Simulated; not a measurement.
**YSb: geometry relaxation**

YSb (2 atoms in the cell), computed with DFT LDA, scalar-relativistic, plane waves, PAW, no spin polarisation.

The structure derives from an entry of the Crystallography Open Database. It belongs to a series of runs on one base structure; here: cell and atoms relaxed tightly for response.

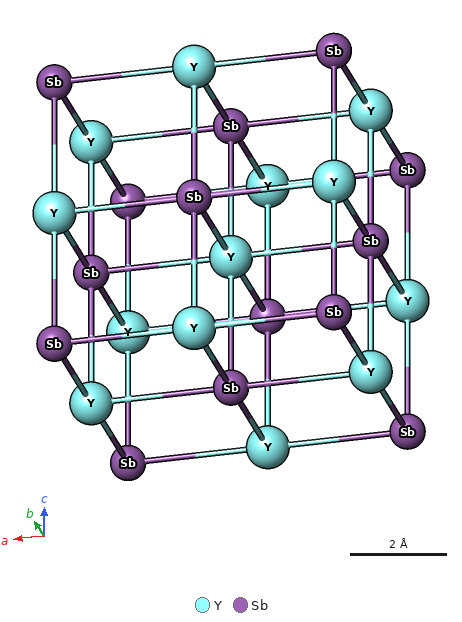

*The starting structure (ball-and-stick view of the cell 4 times as large as that of the calculation, set on its symmetry axes, seen at an oblique angle). An atom can appear more than once, as a periodic image.*

### Summary

| quantity | value |
| --- | --- |
| outcome | converged |
| space group (tolerance 0.01 Å) | Fm-3m (225) |
| electrons treated | 26 |
| free energy | −10083.8774 eV |
| Fermi energy | 10.558 eV |
| gap on the k-point mesh | none (metallic) |
| pressure | 0.00 GPa |
| final volume | 55.63 Å³ |
| largest force (length of the vector) at the end | under 0.001 eV/Å |
| final cell | a = 4.285 Å, b = 4.285 Å, c = 4.285 Å, α = 60.00°, β = 60.00°, γ = 60.00° |
| hardware | 1 thread of Intel Xeon (Sapphire Rapids), 192 GiB of memory available, shared host |
| wall time | 15 s |
| peak memory | 0.4 GiB |

### Remarks

Results are sensitive to the k-point mesh.

### The input
```yaml
crystal:
  lattice:
    - [0.0, 3.0303048528, 3.0303048528]
    - [3.0303048528, 0.0, 3.0303048528]
    - [3.0303048528, 3.0303048528, 0.0]
  atoms:
    - { symbol: "Y", position: [0.5, 0.5, 0.5] }
    - { symbol: Sb, position: [0.0, 0.0, 0.0] }
basis:
  ecutwfc: 420
kpoints:
  mp_grid: { grid: [12, 12, 12] }
hamiltonian:
  xc: lda
scf:
  occupations: { method: fermi_dirac, width: 0.15 }
output:
  forces: true
  stress: true
  eigenvalues: true
  write_density: true
  write_potential: true
  elf: true
  volumetric_format: npy
relax:
  adjacent_minimum: "off"
  f_tol: 0.001
  max_steps: 60
  cell: { stress_tol: 0.01 }
```

Run as:
```bash
dft run input.yaml --threads 1 --pin off --max-ram 3072MiB --backend cpu --events-out ev --progress --plain --runs-dir out
```

### The program's output
```
band count auto-derived: 18 (N_el = 26.0; filled up to band 13; 17 by the electrons, moments and atoms)
Engine: dft, x86_64-unknown-linux-gnu
Pseudopotentials: kind: paw
Pseudopotential: Y, paw, valence charge 11, recommended cutoff 420 eV (normal), Y.paw
Pseudopotential: Sb, paw, valence charge 15, recommended cutoff 420 eV (normal), Sb.paw
Functional definition: SPW92
  exchange = slater_x
  correlation = pw_c
Crystal: 2 atoms, lattice volume = 55.653 Å³
Basis set: ecut = 420 eV, 1067 PW (Γ)
Bands: 18, of which v1, the nominal top of the filled ones, is band 13 counted from 1 (12 counted from 0)
Symmetry: 48 space group operations
Space group: Fm-3m (ITA 225), of the structure as read, at distance tolerance 3.8e-5 Å
k-points: 72 of 1728
Non-local potential: Y, projectors of the file, l = 0: 3, l = 1: 2, l = 2: 2, l = 3: 1
Non-local potential: Sb, projectors of the file, l = 0: 2, l = 1: 2, l = 2: 2, l = 3: 2
PAW form: soft (Blöchl's): semilocal exchange-correlation on the pseudo side does not see the compensation charge
PAW frozen core: Y, regenerated for the run's functional, and the local potential with it (the file was generated under x = pbe(κ = 0.804, μ = 0.2195149727645171), c = pbe(β = 0.06672455060314922))
PAW frozen core: Sb, regenerated for the run's functional, and the local potential with it (the file was generated under x = pbe(κ = 0.804, μ = 0.2195149727645171), c = pbe(β = 0.06672455060314922))
PAW one-centre angular grid: Y, 590 points (default); XC on 64 Gauss nodes
PAW one-centre angular grid: Sb, 590 points (default); XC on 64 Gauss nodes
Initial density: superposition of atomic densities (neutral atoms: chi_scale 0, normalization atom), corrected by the library's trained network
Initial wavefunctions: pseudopotential atomic-orbital guess
Functional: x = slater, c = lda
SCF iter   1: F=—  HF=-10083.880828 eV  |F-HF|=—  |Δ(HF+E_count)|=         —  Δρ=5.76e-3  dr2=6.78e-3  ethr=1.77e-3  ⟨swp⟩=5.8  Hψ=6385  notcnv=0
preconditioner: auto → Kerker (q_TF=auto, 2.403 Å⁻¹)  [metal: Δε(μ)=0.114 eV  Ē_g=7.050 eV  σ=0.150 eV  W_gap=0.19  n_scr=14 (ndim 8)  ℏωp=14.1 eV  f_vac=0.000  D(μ)=0.33/eV (n_scr^D=0)]
SCF iter   2: F=—  HF=-10083.877971 eV  |F-HF|=—  |Δ(HF+E_count)|=   2.86e-3  Δρ=3.18e-3  dr2=2.01e-3  ethr=2.61e-5  ⟨swp⟩=1.6  Hψ=1996  notcnv=0
SCF iter   3: F=—  HF=-10083.877426 eV  |F-HF|=—  |Δ(HF+E_count)|=   5.45e-4  Δρ=3.97e-4  dr2=7.14e-5  ethr=7.74e-6  ⟨swp⟩=2.4  Hψ=2207  notcnv=0
SCF iter   4: F=—  HF=-10083.877396 eV  |F-HF|=—  |Δ(HF+E_count)|=   3.02e-5  Δρ=1.01e-4  dr2=6.48e-6  ethr=2.75e-7  ⟨swp⟩=2.0  Hψ=2154  notcnv=0
SCF iter   5: F=—  HF=-10083.877395 eV  |F-HF|=—  |Δ(HF+E_count)|=   1.15e-6  Δρ=3.79e-5  dr2=1.07e-6  ethr=2.49e-8  ⟨swp⟩=1.1  Hψ=1301  notcnv=0
SCF iter   6: F=—  HF=-10083.877395 eV  |F-HF|=—  |Δ(HF+E_count)|=   1.13e-9  Δρ=2.40e-5  dr2=2.33e-7  ethr=4.10e-9  ⟨swp⟩=3.0  Hψ=2286  notcnv=0
SCF iter   7: F=-10083.877395 eV  HF=-10083.877395 eV  |F-HF|=8.67e-9  |Δ(HF+E_count)|=   1.13e-7  Δρ=4.93e-6  dr2=1.06e-8  ethr=3.85e-10  ⟨swp⟩=9.3  Hψ=8509  notcnv=0
SCF 1 converged in 7 iterations: F = -10083.877395 eV  dr2 = 1.06e-8
  greatest PAW one-centre occupation: 0.998 electrons in one spin orbital (limit 2), on the Sb atom at site 1 (counted from 0), in its partial waves of l = 2
relax step   1: F+E_penalty+E_count = -10083.87739463 eV  Δ(F+E_penalty+E_count) = +0.000e0 eV  max|allowed force component| = 1.837e-29 eV/Å  Δτ_max = 0.0000 Å  P = -0.034 GPa  Ω = 55.653 Å³  (7 SCF iters, dr2 threshold 1.00e-7 eV, accepted)
Crystal: 2 atoms, lattice volume = 55.600 Å³
Initial density: handed on by an earlier stage of this run
Initial wavefunctions: those handed on with the density
iter 1 solved again at ethr=4.59e-9 eV; its pass at ethr=3.10e-3 eV (dr2=1.19e-6 eV) is discarded
SCF iter   1: F=—  HF=-10083.877402 eV  |F-HF|=—  |Δ(HF+E_count)|=         —  Δρ=4.49e-5  dr2=2.61e-6  ethr=4.59e-9  ⟨swp⟩=2.8  Hψ=7508  notcnv=0
preconditioner: auto → Kerker (q_TF=auto, 2.404 Å⁻¹)  [metal: Δε(μ)=0.112 eV  Ē_g=7.030 eV  σ=0.150 eV  W_gap=0.18  n_scr=14 (ndim 8)  ℏωp=14.1 eV  f_vac=0.000  D(μ)=0.33/eV (n_scr^D=0)]
SCF iter   2: F=—  HF=-10083.877401 eV  |F-HF|=—  |Δ(HF+E_count)|=   6.66e-7  Δρ=2.41e-5  dr2=7.17e-7  ethr=4.59e-9  ⟨swp⟩=2.4  Hψ=1829  notcnv=0
SCF iter   3: F=—  HF=-10083.877401 eV  |F-HF|=—  |Δ(HF+E_count)|=   2.47e-7  Δρ=5.57e-6  dr2=2.41e-8  ethr=2.76e-9  ⟨swp⟩=2.0  Hψ=1534  notcnv=0
SCF iter   4: F=—  HF=-10083.877401 eV  |F-HF|=—  |Δ(HF+E_count)|=   4.19e-9  Δρ=1.93e-6  dr2=3.54e-9  ethr=1.12e-11  ⟨swp⟩=7.6  Hψ=6367  notcnv=0
SCF iter   5: F=-10083.877401 eV  HF=-10083.877401 eV  |F-HF|=4.00e-11  |Δ(HF+E_count)|=  5.24e-10  Δρ=4.25e-7  dr2=1.65e-10  ethr=1.12e-11  ⟨swp⟩=7.0  Hψ=5822  notcnv=0
SCF 2 converged in 5 iterations: F = -10083.877401 eV  dr2 = 1.65e-10
relax step   2: F+E_penalty+E_count = -10083.87740123 eV  Δ(F+E_penalty+E_count) = -6.601e-6 eV  max|allowed force component| = 1.118e-29 eV/Å  Δτ_max = 0.0000 Å  P = +0.033 GPa  Ω = 55.600 Å³  energy of the carried Pulay correction = +6.363e-6 eV  (5 SCF iters, dr2 threshold 2.90e-9 eV, accepted)
Crystal: 2 atoms, lattice volume = 55.626 Å³
iter 1 solved again at ethr=9.81e-10 eV; its pass at ethr=3.10e-3 eV (dr2=2.55e-7 eV) is discarded
SCF iter   1: F=—  HF=-10083.877401 eV  |F-HF|=—  |Δ(HF+E_count)|=         —  Δρ=2.09e-5  dr2=5.78e-7  ethr=9.81e-10  ⟨swp⟩=3.0  Hψ=7595  notcnv=0
preconditioner: auto → Kerker (q_TF=auto, 2.403 Å⁻¹)  [metal: Δε(μ)=0.113 eV  Ē_g=7.029 eV  σ=0.150 eV  W_gap=0.18  n_scr=14 (ndim 8)  ℏωp=14.1 eV  f_vac=0.000  D(μ)=0.33/eV (n_scr^D=0)]
SCF iter   2: F=—  HF=-10083.877401 eV  |F-HF|=—  |Δ(HF+E_count)|=   1.45e-7  Δρ=1.13e-5  dr2=1.61e-7  ethr=9.81e-10  ⟨swp⟩=2.0  Hψ=1550  notcnv=0
SCF iter   3: F=—  HF=-10083.877401 eV  |F-HF|=—  |Δ(HF+E_count)|=   5.64e-8  Δρ=2.36e-6  dr2=4.20e-9  ethr=6.17e-10  ⟨swp⟩=2.0  Hψ=1540  notcnv=0
SCF iter   4: F=-10083.877401 eV  HF=-10083.877401 eV  |F-HF|=1.96e-10  |Δ(HF+E_count)|=  8.19e-10  Δρ=8.36e-7  dr2=6.45e-10  ethr=1.03e-11  ⟨swp⟩=6.9  Hψ=6011  notcnv=0
SCF 3 converged in 4 iterations: F = -10083.877401 eV  dr2 = 6.45e-10
relax step   3: F+E_penalty+E_count = -10083.87740076 eV  Δ(F+E_penalty+E_count) = +4.640e-7 eV  max|allowed force component| = 3.681e-30 eV/Å  Δτ_max = 0.0000 Å  P = -0.000 GPa  Ω = 55.626 Å³  energy of the carried Pulay correction = +3.249e-6 eV  (4 SCF iters, dr2 threshold 2.67e-9 eV, accepted)
Initial wavefunctions: pseudopotential atomic-orbital guess (no wavefunctions were taken with the density)
iter 1 solved again at ethr=2.43e-7 eV; its pass at ethr=3.10e-3 eV (dr2=6.32e-5 eV) is discarded
SCF iter   1: F=—  HF=-10083.877400 eV  |F-HF|=—  |Δ(HF+E_count)|=         —  Δρ=1.42e-6  dr2=9.68e-10  ethr=2.43e-7  ⟨swp⟩=3.0  Hψ=9740  notcnv=0
eigensolver tolerance schedule: the retry pair's looser diagonalisation over-reported the residual by 65313.90 of it (diagonalisation noise at an unbounded share of the residual, at the tolerance the schedule requests for it); recorded, not acted on — ethr = c·dr2/N_el stays at c = 1.0e-1
preconditioner: auto → Kerker (q_TF=auto, 2.403 Å⁻¹)  [metal: Δε(μ)=0.113 eV  Ē_g=7.028 eV  σ=0.150 eV  W_gap=0.18  n_scr=14 (ndim 8)  ℏωp=14.1 eV  f_vac=0.000  D(μ)=0.33/eV (n_scr^D=0)]
SCF iter   2: F=—  HF=-10083.877400 eV  |F-HF|=—  |Δ(HF+E_count)|=   5.25e-7  Δρ=8.09e-7  dr2=4.09e-10  ethr=3.72e-12  ⟨swp⟩=3.7  Hψ=3247  notcnv=0
SCF iter   3: F=—  HF=-10083.877400 eV  |F-HF|=—  |Δ(HF+E_count)|=  6.00e-11  Δρ=5.08e-7  dr2=2.05e-10  ethr=1.57e-12  ⟨swp⟩=1.0  Hψ=1296  notcnv=0
SCF iter   4: F=—  HF=-10083.877400 eV  |F-HF|=—  |Δ(HF+E_count)|=  3.46e-11  Δρ=2.49e-7  dr2=1.93e-11  ethr=7.88e-13 (applied; sched 1.00e-12)  ⟨swp⟩=2.1  Hψ=1672  notcnv=0
SCF iter   5: F=—  HF=-10083.877400 eV  |F-HF|=—  |Δ(HF+E_count)|=  5.46e-12  Δρ=1.45e-7  dr2=6.75e-12  ethr=7.43e-14 (applied; sched 1.00e-12)  ⟨swp⟩=1.0  Hψ=1296  notcnv=0
SCF iter   6: F=—  HF=-10083.877400 eV  |F-HF|=—  |Δ(HF+E_count)|=  1.82e-12  Δρ=5.79e-8  dr2=1.10e-12  ethr=2.59e-14 (applied; sched 1.00e-12)  ⟨swp⟩=2.1  Hψ=2124  notcnv=0
SCF iter   7: F=-10083.877400 eV  HF=-10083.877400 eV  |F-HF|=1.82e-12  |Δ(HF+E_count)|=  1.82e-12  Δρ=2.34e-8  dr2=1.82e-13  ethr=1.00e-12  ⟨swp⟩=4.3  Hψ=3786  notcnv=0
SCF 4 converged in 7 iterations: F = -10083.877400 eV  dr2 = 1.82e-13
relax step   4: F+E_penalty+E_count = -10083.87739990 eV  Δ(F+E_penalty+E_count) = +8.630e-7 eV  max|allowed force component| = 4.306e-30 eV/Å  Δτ_max = 0.0000 Å  P = -0.000 GPa  Ω = 55.626 Å³  stress off target by 1.36e-5 GPa  SCF on the basis re-selected at this cell (its energy is not comparable with the rows above)  (7 SCF iters)
```

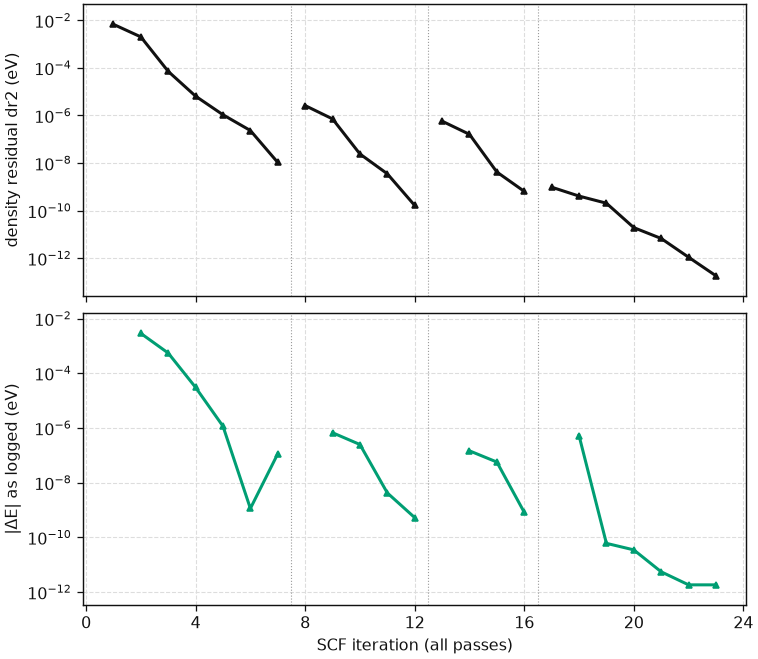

*Convergence of the self-consistent field: density residual dr2 and size of the energy change against the SCF iteration. The dotted lines part the SCF passes of the relaxation: geometry steps, rejected trials and re-solves on a re-selected basis.*

The passes take 7, 5, 4 and 7 iterations.

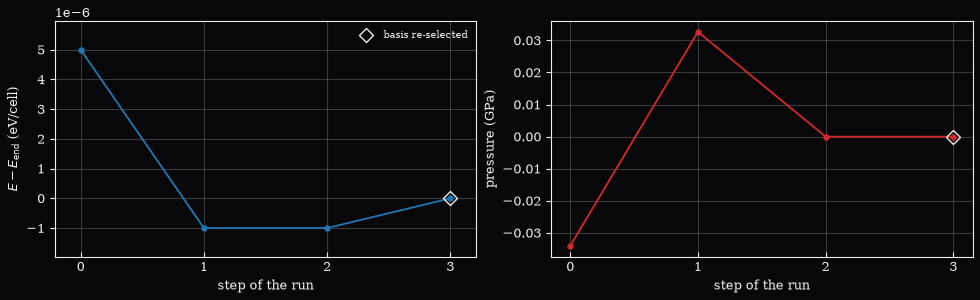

*Progress of the relaxation, step by step (the first geometry is step 0 here and step 1 in the log).*

After 2 geometry steps the energy has fallen by next to nothing (0.0 meV per cell of the calculation). All forces vanish by symmetry, so only the cell relaxes. Pressure: −0.03 GPa at the start and 0.00 GPa at the end. The atoms keep their places (all moves are under 0.005 Å). The cell stays as it was. The space group stays Fm-3m (No. 225). A last SCF at the same geometry on a re-selected plane-wave basis shifts the energy by +0.0 meV per cell of the calculation.

```
basis re-selected at this cell: Δ(F+E_penalty+E_count) = +8.630e-7 eV, ΔP = -0.000 GPa vs the last step (what re-selecting the basis moved, of the pressure what is left beyond the Pulay correction that the steps carried, after the strain that the cell walked since its last selection, with what the two solves' SCF thresholds leave and, on support functions, any second-order correction that the steps lacked; it is no measure of the basis error at this ecutwfc). This SCF's stress stands 1.36e-5 GPa from its target on what of the cell is left free (relax.cell.stress_tol is 1.00e-2 GPa) and its largest allowed force component is 4.31e-30 eV/Å (relax.f_tol is 1.00e-3 eV/Å): within both
SCF converged after 7 iterations
Free energy (F): -10083.877400 eV
Harris-Foulkes:  -10083.877400 eV  (|F-HF|=1.82e-12)
Internal energy: -10083.850982 eV  (E = F + TS)
E sigma→0 (E₀):  -10083.864191 eV
Entropy (-TS):   -0.026418 eV (-13.209 meV/atom)
Fermi energy:    10.557739 eV
--- Per-component energies (eV) ---
  E_band       = -255.499127
  E_kinetic    = 517.242640
  E_local      = -2153.394722  (includes V_loc(G=0)·N_el)
  E_nonlocal   = 421.379266
  E_hartree    = 906.402806
  E_xc         = -311.476616
  E_vxc        = -298.406906  (∫ρ·V_xc dr)
  E_paw        = -7152.757868  (= ΣΔE_a)
  E_vpaw       = -555.125017  (= ΣTr[D̂ρ^β])
  E_aug_tail   = -0.000001  (compensation charges beyond the density's cutoff)
  E_ewald      = -2312.134896
  E_core_change = 0.888409  (= ΣΔE_core)
  E_smearing   = -0.026418  (= −TS)
  E_closure    = -0.000000  (closes the sum)
  Σ components = -10083.877400   (vs F -10083.877400, Δ=0.00e0)
--- Forces (eV/Å), atoms counted from 1 ---
  atom   1  Y      0.00000000    -0.00000000     0.00000000
  atom   2  Sb     0.00000000     0.00000000     0.00000000
  max |Σ_I F_I| component: 1.03e-29 eV/Å
--- Stress (GPa, compression-positive) ---
       -0.000014      -0.000000      -0.000000
       -0.000000      -0.000014       0.000000
       -0.000000       0.000000      -0.000014
  P = ⅓ Tr σ = -0.0000 GPa (-0.000 kbar)
--- Band table (eV; the first three rows and the last of 72) ---
  k-point 0: bands = ["-31.9506", "-17.3778", "-17.3778", "-17.3377", "-17.3377", "-17.3377", "-11.9776", "-11.9776", "-11.9776", "0.4224", "11.4058", "11.4058", "11.4058", "11.6218", "11.6218", "11.6218", "12.3442", "12.3442"]
  k-point 1: bands = ["-31.9501", "-17.3784", "-17.3784", "-17.3377", "-17.3375", "-17.3375", "-11.9870", "-11.9767", "-11.9767", "0.5029", "10.5063", "10.7990", "10.7990", "11.7932", "11.7932", "12.0590", "12.9841", "12.9841"]
  k-point 2: bands = ["-31.9487", "-17.3802", "-17.3802", "-17.3376", "-17.3368", "-17.3368", "-12.0126", "-11.9743", "-11.9743", "0.7353", "9.3220", "10.0727", "10.0727", "12.0461", "12.0461", "12.2674", "14.0555", "14.0555"]
  k-point 71: bands = ["-31.9416", "-17.3826", "-17.3741", "-17.3355", "-17.3355", "-17.3302", "-12.0543", "-12.0543", "-12.0112", "1.8984", "8.0933", "8.0933", "8.2431", "12.9713", "12.9713", "13.5365", "14.2873", "14.8764"]
--- Relaxed structure (3 steps of the walk, 3 accepted, 1 SCFs on fresh bases) ---
  F+E_penalty+E_count = -10083.87739990 eV   max|allowed force component| = 4.306e-30 eV/Å   (the final SCF, on the basis selected at the relaxed cell)
  cell:  # Å, volume = 55.6259 Å³
    - [2.929838918914964e-34, 3.0298121474255293, 3.0298121474255293]
    - [3.0298121474255293, -1.019074406579118e-34, 3.0298121474255293]
    - [3.0298121474255293, 3.0298121474255293, -1.9107645123358464e-34]
  atoms:
    - { symbol: Y, position: [0.5, 0.5, 0.5] }
    - { symbol: Sb, position: [1.3447647288122785e-37, -1.8619819321222987e-37, -1.6550950508374284e-37] }
```

### Trajectory as extended XYZ (Å, eV, eV/Å), 4 frames, from step=1 to step=4
```
2
Lattice="0.0000 3.0303 3.0303 3.0303 0.0000 3.0303 3.0303 3.0303 0.0000" Properties=species:S:1:pos:R:3:forces:R:3 step=1 energy=-10083.87739 pressure_GPa=-0.03
Y     3.0303    3.0303    3.0303    0.0000   0.0000   0.0000
Sb    0.0000    0.0000    0.0000    0.0000   0.0000   0.0000
2
Lattice="0.0000 3.0293 3.0293 3.0293 0.0000 3.0293 3.0293 3.0293 0.0000" Properties=species:S:1:pos:R:3:forces:R:3 step=2 energy=-10083.87740 pressure_GPa=0.03
Y     3.0293    3.0293    3.0293    0.0000   0.0000   0.0000
Sb    0.0000    0.0000    0.0000    0.0000   0.0000   0.0000
2
Lattice="0.0000 3.0298 3.0298 3.0298 0.0000 3.0298 3.0298 3.0298 0.0000" Properties=species:S:1:pos:R:3:forces:R:3 step=3 energy=-10083.87740 pressure_GPa=-0.00
Y     3.0298    3.0298    3.0298    0.0000   0.0000   0.0000
Sb    0.0000    0.0000    0.0000    0.0000   0.0000   0.0000
2
Lattice="0.0000 3.0298 3.0298 3.0298 0.0000 3.0298 3.0298 3.0298 0.0000" Properties=species:S:1:pos:R:3:forces:R:3 step=4 energy=-10083.87740 pressure_GPa=-0.00
Y     3.0298    3.0298    3.0298    0.0000   0.0000   0.0000
Sb    0.0000    0.0000    0.0000    0.0000   0.0000   0.0000
```

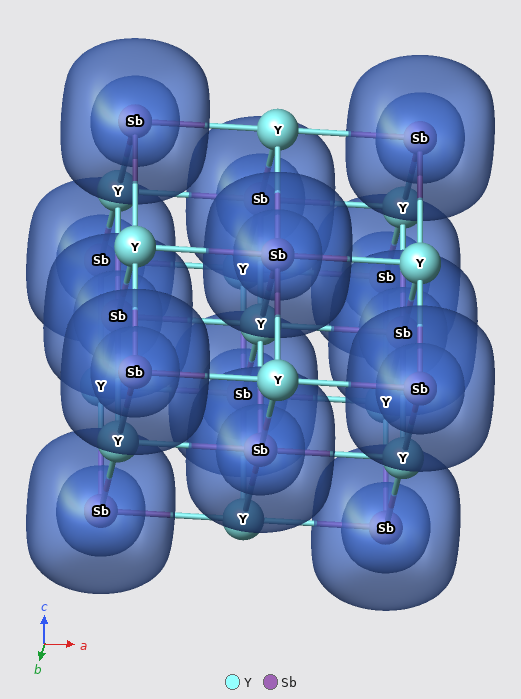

*Isosurface of the ELF at 0.4 (blue), seen at an oblique angle. Core shells and regions of very low density are left out. Sticks mark near contacts. The outline is the cell set on symmetry axes.*

Values along some short contacts: Y–Sb (3.03 Å): the ELF is about 0.40 at the midpoint (no localised pair between them). The fields are those of the smooth PAW valence density.

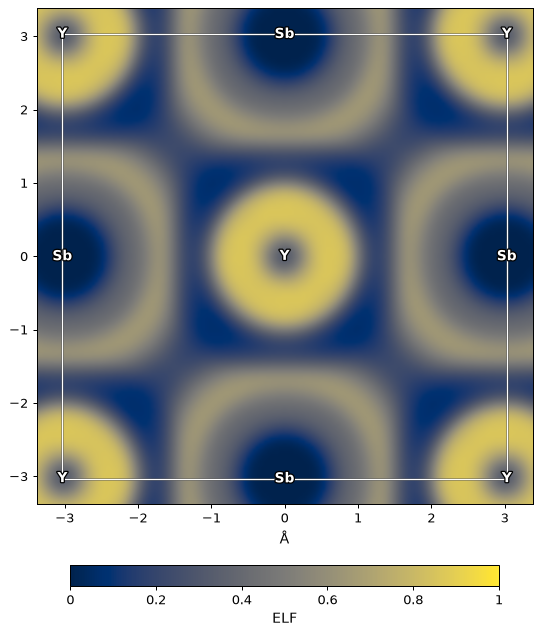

*ELF on the (010) plane of the conventional cell.*

Y–Sb (3.03 Å): the ELF is about 0.40 at the midpoint; no shared electron pair. The strong features right at Y lie inside the PAW spheres (semicore, d or f shells) and say nothing about bonding.
